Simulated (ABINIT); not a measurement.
# Optical-spectrum calculation, with input and output: BeSe (part 2 of 2)

BeSe (F-43m, 2 atoms in the cell); Kohn-Sham DFT of a periodic cell, LDA, PseudoDojo NC SR LDA v0.4.1 standard, no spin polarisation (ABINIT 10.8.3); cutoff 1197.3 eV, 6×6×6 k-mesh, fixed occupations. The structure derives from an entry of the Crystallography Open Database.

Log, continued
```
 ------------------------------------------------
 Atom  Sphere_radius  Integrated_density
    1        2.00000         13.37643908
    2        2.00000          3.14460253
================================================================================

 ----iterations are completed or convergence reached----

 Mean square residual over all n,k,spin=   10.675E-19; max=  92.528E-19
 reduced coordinates (array xred) for    2 atoms
       0.750000000000      0.750000000000      0.750000000000
       0.000000000000      0.000000000000      0.000000000000
 rms dE/dt=  0.0000E+00; max dE/dt=  0.0000E+00; dE/dt below (all hartree)
    1       0.000000000000      0.000000000000      0.000000000000
    2       0.000000000000      0.000000000000      0.000000000000

 cartesian coordinates (angstrom) at end:
    1      3.81170703000000     3.81170703000000     3.81170703000000
    2      0.00000000000000     0.00000000000000     0.00000000000000

 cartesian forces (hartree/bohr) at end:
    1     -0.00000000000000    -0.00000000000000    -0.00000000000000
    2     -0.00000000000000    -0.00000000000000    -0.00000000000000
 frms,max,avg= 0.0000000E+00 0.0000000E+00   0.000E+00  0.000E+00  0.000E+00 h/b

 cartesian forces (eV/Angstrom) at end:
    1     -0.00000000000000    -0.00000000000000    -0.00000000000000
    2     -0.00000000000000    -0.00000000000000    -0.00000000000000
 frms,max,avg= 0.0000000E+00 0.0000000E+00   0.000E+00  0.000E+00  0.000E+00 e/A
 length scales=  1.889726125908  1.889726125908  1.889726125908 bohr
              =  1.000000000000  1.000000000000  1.000000000000 angstroms
 Fermi (or HOMO) energy (hartree) =   0.14152   Average Vxc (hartree)=  -0.38936
 Eigenvalues (hartree) for nkpt=  28  k points:
 kpt#   1, nband= 10, wtk=  0.02778, kpt= -0.0833 -0.1667  0.0000 (reduced coord)
  -3.45602   -1.57993   -1.57992   -1.57992   -1.57962   -1.57961   -0.36226    0.08329
   0.12165    0.12875
 prteigrs : prtvol=0 or 1, do not print more k-points.

--- !EnergyTerms
iteration_state     : {dtset: 1, }
comment             : Components of total free energy in Hartree
kinetic             :  8.69046508637746E+01
hartree             :  3.82895190983168E+01
xc                  : -2.62135147756259E+01
Ewald energy        : -7.02683702478774E+01
psp_core            :  2.81024376944700E+00
local_psp           : -1.07451866312103E+02
non_local_psp       : -5.91426265772960E+01
total_energy        : -1.35071964181364E+02
total_energy_eV     : -3.67549538834240E+03
band_energy         : -2.31396374348159E+01
...

 Cartesian components of stress tensor (hartree/bohr^3)
  sigma(1 1)=  3.50528097E-07  sigma(3 2)=  0.00000000E+00
  sigma(2 2)=  3.50528097E-07  sigma(3 1)=  0.00000000E+00
  sigma(3 3)=  3.50528097E-07  sigma(2 1)=  0.00000000E+00

-Cartesian components of stress tensor (GPa)         [Pressure= -1.0313E-02 GPa]
- sigma(1 1)=  1.03128927E-02  sigma(3 2)=  0.00000000E+00
- sigma(2 2)=  1.03128927E-02  sigma(3 1)=  0.00000000E+00
- sigma(3 3)=  1.03128927E-02  sigma(2 1)=  0.00000000E+00

================================================================================
== DATASET  2 ==================================================================

--- !DatasetInfo
iteration_state: {dtset: 2, }
dimensions: {natom: 2, nkpt: 28, mband: 26, nsppol: 1, nspinor: 1, nspden: 1, mpw: 3103, }
cutoff_energies: {ecut:  44.0, pawecutdg:  -1.0, }
electrons: {nelect:   2.00000000E+01, charge:   0.00000000E+00, occopt:   1.00000000E+00, tsmear:   1.00000000E-02, }
meta: {optdriver: 0, ionmov: 0, optcell: 0, iscf: -2, paral_kgb: 0, }
...

 mkfilename : getden/=0, take file _DEN from output of DATASET   1.

 Exchange-correlation functional for the present dataset will be:
  LDA: Perdew-Wang 92 LSD fit to Ceperley-Alder data - ixc=7
  J.P.Perdew and Y.Wang, PRB 45, 13244 (1992)

 Real(R)+Recip(G) space primitive vectors, cartesian coordinates (Bohr,Bohr^-1):
 R(1)=  0.0000000  4.8020549  4.8020549  G(1)= -0.1041221  0.1041221  0.1041221
 R(2)=  4.8020549  0.0000000  4.8020549  G(2)=  0.1041221 -0.1041221  0.1041221
 R(3)=  4.8020549  4.8020549  0.0000000  G(3)=  0.1041221  0.1041221 -0.1041221
 Unit cell volume ucvol=  2.2146819E+02 bohr^3
 Angles (23,13,12)=  6.00000000E+01  6.00000000E+01  6.00000000E+01 degrees

 getcut: wavevector=  0.0000  0.0000  0.0000  ngfft=  45  45  45
         ecut(hartree)=     44.000   => boxcut(ratio)=   2.16980
--------------------------------------------------------------------------------

================================================================================
 Non-SCF case, kpt    1 ( -0.08333 -0.16667  0.00000), residuals and eigenvalues=
  4.77E-13  1.58E-13  2.18E-13  3.79E-13  1.76E-13  9.02E-13  4.93E-13  4.54E-13
  2.51E-13  2.86E-13  8.46E-13  4.84E-13  7.06E-13  8.83E-13  8.75E-13  3.89E-13
  2.40E-13  5.77E-13  9.64E-13  4.04E-13  9.11E-13  8.46E-13  7.05E-13  2.94E-12
  4.54E-07  2.01E-06
 -3.4560E+00 -1.5799E+00 -1.5799E+00 -1.5799E+00 -1.5796E+00 -1.5796E+00
 -3.6226E-01  8.3288E-02  1.2165E-01  1.2875E-01  3.1323E-01  3.4492E-01
  3.6437E-01  3.8822E-01  5.2443E-01  6.0626E-01  6.1419E-01  6.8850E-01
  7.3645E-01  7.8213E-01  9.2317E-01  1.0828E+00  1.0836E+00  1.1467E+00
  1.2596E+00  1.2838E+00
 prteigrs : prtvol=0 or 1, do not print more k-points.

--- !ResultsGS
iteration_state: {dtset: 2, }
comment   : Summary of ground state results
lattice_vectors:
- [  0.0000000,   4.8020549,   4.8020549, ]
- [  4.8020549,   0.0000000,   4.8020549, ]
- [  4.8020549,   4.8020549,   0.0000000, ]
lattice_lengths: [   6.79113,    6.79113,    6.79113, ]
lattice_angles: [ 60.000,  60.000,  60.000, ] # degrees, (23, 13, 12)
lattice_volume:   2.2146819E+02
convergence: {deltae:  0.000E+00, res2:  0.000E+00, residm:  9.992E-13, diffor:  0.000E+00, }
etotal    :  -1.35071964E+02
entropy   :   0.00000000E+00
fermie    :   1.41520794E-01
cartesian_stress_tensor: null
pressure_GPa: null
xred      :
- [  7.5000E-01,   7.5000E-01,   7.5000E-01, Se]
- [  0.0000E+00,   0.0000E+00,   0.0000E+00, Be]
cartesian_forces: null
force_length_stats: {min: null, max: null, mean: null, }
...

 Integrated electronic density in atomic spheres:
 ------------------------------------------------
 Atom  Sphere_radius  Integrated_density
    1        2.00000         13.37643908
    2        2.00000          3.14460253
================================================================================

 ----iterations are completed or convergence reached----

 Mean square residual over all n,k,spin=   48.930E-14; max=  99.916E-14
 reduced coordinates (array xred) for    2 atoms
       0.750000000000      0.750000000000      0.750000000000
       0.000000000000      0.000000000000      0.000000000000

 cartesian coordinates (angstrom) at end:
    1      3.81170703000000     3.81170703000000     3.81170703000000
    2      0.00000000000000     0.00000000000000     0.00000000000000
 length scales=  1.889726125908  1.889726125908  1.889726125908 bohr
              =  1.000000000000  1.000000000000  1.000000000000 angstroms
 Eigenvalues (hartree) for nkpt=  28  k points:
 kpt#   1, nband= 26, wtk=  0.02778, kpt= -0.0833 -0.1667  0.0000 (reduced coord)
  -3.45602   -1.57993   -1.57992   -1.57992   -1.57962   -1.57961   -0.36226    0.08329
   0.12165    0.12875    0.31323    0.34492    0.36437    0.38822    0.52443    0.60626
   0.61419    0.68850    0.73645    0.78213    0.92317    1.08280    1.08359    1.14673
   1.25963    1.28379
 prteigrs : prtvol=0 or 1, do not print more k-points.

================================================================================
== DATASET  3 ==================================================================

--- !DatasetInfo
iteration_state: {dtset: 3, }
dimensions: {natom: 2, nkpt: 28, mband: 22, nsppol: 1, nspinor: 1, nspden: 1, mpw: 3103, }
cutoff_energies: {ecut:  44.0, pawecutdg:  -1.0, }
electrons: {nelect:   2.00000000E+01, charge:   0.00000000E+00, occopt:   1.00000000E+00, tsmear:   1.00000000E-02, }
meta: {optdriver: 8, wfk_task: 7, }
...

 mkfilename : getwfk/=0, take file _WFK from output of DATASET   2.

 Exchange-correlation functional for the present dataset will be:
  LDA: Perdew-Wang 92 LSD fit to Ceperley-Alder data - ixc=7
  J.P.Perdew and Y.Wang, PRB 45, 13244 (1992)

--------------------------------------------------------------------------------

 Computation of velocity matrix elements (DDK)

 Parameters extracted from the Abinit header:
    ecut:     44.0
    nkpt:    864
    mband:   26
    nsppol:  1
    nspinor: 1
    useylm:  0
    inclvkb: 2
    bmin: 1, bmax: 26
    Computing diagonal and off-diagonal matrix elements
    Between band index bmin: 1, bmax: 26

== END DATASET(S) ==============================================================
================================================================================

 -outvars: echo values of variables after computation  --------
            acell      1.8897261259E+00  1.8897261259E+00  1.8897261259E+00 Bohr
           etotal1    -1.3507196418E+02
           etotal3     0.0000000000E+00
            fcart1    -0.0000000000E+00 -0.0000000000E+00 -0.0000000000E+00
                      -0.0000000000E+00 -0.0000000000E+00 -0.0000000000E+00
            fcart3     0.0000000000E+00  0.0000000000E+00  0.0000000000E+00
                       0.0000000000E+00  0.0000000000E+00  0.0000000000E+00
            rprim      0.0000000000E+00  2.5411380200E+00  2.5411380200E+00
                       2.5411380200E+00  0.0000000000E+00  2.5411380200E+00
                       2.5411380200E+00  2.5411380200E+00  0.0000000000E+00
           strten1     3.5052809739E-07  3.5052809739E-07  3.5052809739E-07
                       0.0000000000E+00  0.0000000000E+00  0.0000000000E+00
           strten3     0.0000000000E+00  0.0000000000E+00  0.0000000000E+00
                       0.0000000000E+00  0.0000000000E+00  0.0000000000E+00
           xangst      3.8117070300E+00  3.8117070300E+00  3.8117070300E+00
                       0.0000000000E+00  0.0000000000E+00  0.0000000000E+00
             xred      7.5000000000E-01  7.5000000000E-01  7.5000000000E-01
                       0.0000000000E+00  0.0000000000E+00  0.0000000000E+00
 Calculation completed.
```

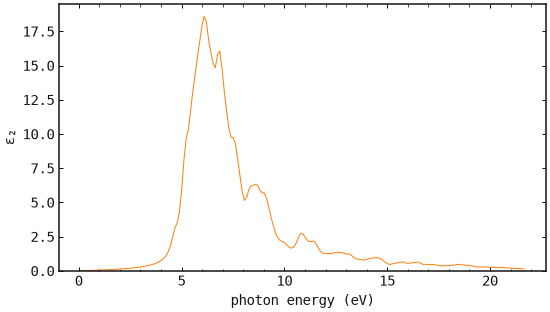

Imaginary part of the dielectric function (first component that the program prints). The highest peak, 18.6, lies at 6.09 eV.

This output came from the following input.

Input
```
# Datasets
ndtset 3

# Pseudopotentials
pp_dirpath "./"
pseudos "Se.upf, Be.upf"

# Structure
acell 3*1.0 Angstrom
rprim
     0.0000000000     2.5411380200     2.5411380200
     2.5411380200     0.0000000000     2.5411380200
     2.5411380200     2.5411380200     0.0000000000
ntypat 2
znucl 34 4
natom 2
typat 1 2
chkprim 0
chksymtnons 0
tolsym 1.0e-6
xred
            3/4            3/4            3/4
            0.0            0.0            0.0

# Plane-wave basis
ecut 44.0
ecutsm 0.5

# k points
ngkpt 6 6 6
nshiftk 4
shiftk
     0.5000000000     0.5000000000     0.5000000000
     0.5000000000     0.0000000000     0.0000000000
     0.0000000000     0.5000000000     0.0000000000
     0.0000000000     0.0000000000     0.5000000000
istwfk *1

# Exchange and correlation
ixc 7

# Bands and occupations
occopt 1

# SCF cycle
nstep 80
diemac 6.0

# Output
iomode 3
prteig 0
prtebands 0

# Dataset 1: ground state
nband1 10
tolvrs1 1.0e-12
prtden1 1
prtwf1 0
kptopt1 1

# Dataset 2: empty bands at fixed density
iscf2 -2
getden2 1
nband2 26
nbdbuf2 4
tolwfr2 1.0e-12
nstep2 120
prtden2 0
kptopt2 1

# Dataset 3: wave functions and velocity matrix elements in the full zone
optdriver3 8
wfk_task3 "wfk_optics_fullbz"
getwfk3 2
nband3 22
kptopt3 1
prtevk3 1
inclvkb3 2
```

File optic.abi
```
&FILES
 ddkfile_1 = 'runo_DS3_1_EVK.nc',
 ddkfile_2 = 'runo_DS3_2_EVK.nc',
 ddkfile_3 = 'runo_DS3_3_EVK.nc',
 wfkfile = 'runo_DS3_WFK.nc'
/
&PARAMETERS
 broadening = 0.007350,
 domega = 0.002,
 maxomega = 0.8,
 scissor = 0.000000,
 tolerance = 0.002
/
&COMPUTATIONS
 num_lin_comp = 1,
 lin_comp = 11,
 num_nonlin_comp = 1,
 nonlin_comp = 123
/
```

Run as:
```bash
abinit run.abi > log 2>&1
optic optic.abi > optic.log 2>&1
```

Key numbers

```json
{"quantity": "outcome", "value": "converged"}
{"quantity": "space group (tolerance 0.01 Å)", "value": "F-43m (216)"}
{"quantity": "electrons treated", "value": "20"}
{"quantity": "free energy", "value": "−3675.4954 eV"}
{"quantity": "Fermi energy", "value": "3.851 eV"}
{"quantity": "pressure", "value": "−0.01 GPa"}
{"quantity": "largest force (length of the vector)", "value": "under 0.001 eV/Å"}
{"quantity": "hardware", "value": "1 thread of Intel Xeon @ 2.70GHz, 189 GiB of memory available, shared host"}
```
